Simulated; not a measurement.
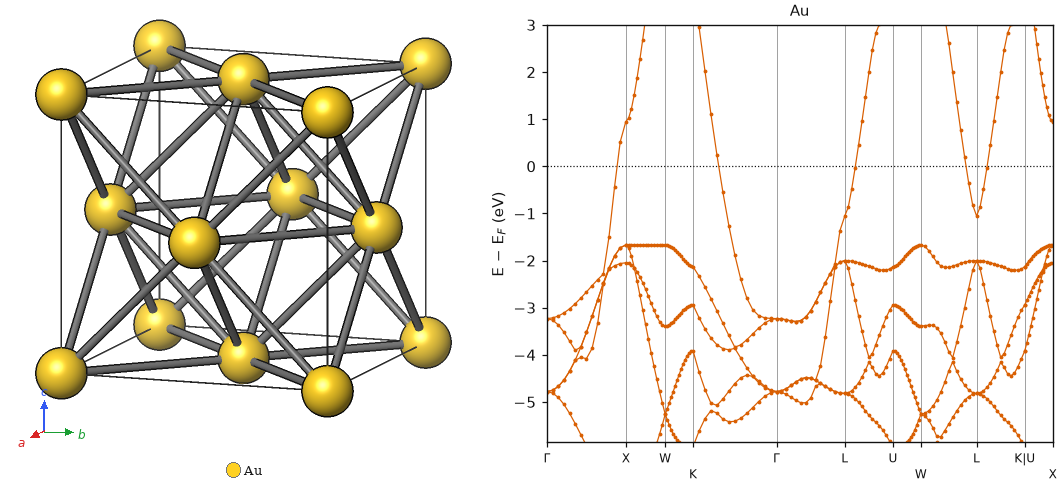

Band structure of fcc Au, space group Fm-3m, 1 atom in the primitive cell (cubic a = 4.070 Å), beside the structure. PBE, built-in PAW, no spin polarisation, no spin-orbit coupling, 11×11×11 k mesh, 420 eV cutoff, Fermi-Dirac smearing of 0.05 eV. Energies are counted from the Fermi level.

A metal: 1 band crosses the Fermi level along this path. Bands cross the Fermi level on Γ–X, K–Γ, L–U, W–L and L–K, and not on X–W, W–K, Γ–L, U–W and U–X.

Spin-orbit coupling is left out, which matters for Au. The k mesh is thin for a metal, so its Fermi level is uncertain. The cell is at 11 GPa in this functional.

Time and hardware: the PBE band structure behind this took 2.1 s of wall time on 2 threads of Arm Neoverse N1, with a peak memory of 0.26 GiB. The host was shared with other jobs. The program was a development build.
